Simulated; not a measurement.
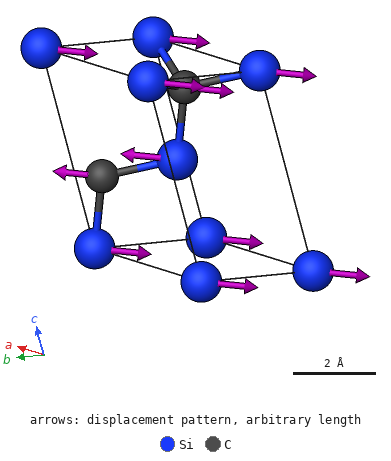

The lowest mode of solid SiC, space group F-43m (No. 216), at the zone centre of a doubled cell. Displacements are drawn as purple arrows; their common scale and sign are arbitrary. A ball-and-stick model of the cell of the calculation, seen from a free direction.

The calculation used DFT PBE, scalar-relativistic, plane waves, PAW. Set-up: plane-wave cutoff 420 eV; k-point mesh 12 × 12 × 10; occupations gaussian; smearing width 0.05 eV; no spin polarisation.

Frequencies are those without the non-analytic (LO–TO) term.

Is the structure stable against all modes at this point?

Answer. Yes: this softest mode has a real frequency, and so have all others here. That speaks for this wave vector alone: the rest of the zone isn't judged here. This is a doubly degenerate mode (one member of the set is drawn) at 258 cm⁻¹, the lowest level (the three translations aside). All motion is along [1 1 0] of the drawn cell; atoms of one kind move against one another, with no net shift of any sublattice; it mainly bends the C–Si bonds; the kinetic energy is shared as Si 75 %, C 25 %. It changes sign from one half of the doubled cell to the other: it belongs to the zone boundary, q = (0, 0, 1/2) in the reciprocal vectors of the undoubled cell.

The PBE phonon run behind this needed 3.6 min (wall time) on 2 threads of Arm Neoverse N1, with a peak memory of 0.77 GiB. Launch command: `dft run input.yaml --threads 2 --pin off --max-ram 5120MiB --backend cpu --events-out ev --progress --plain --runs-dir out`. The host was shared, so the time is rough. The program was a development build.
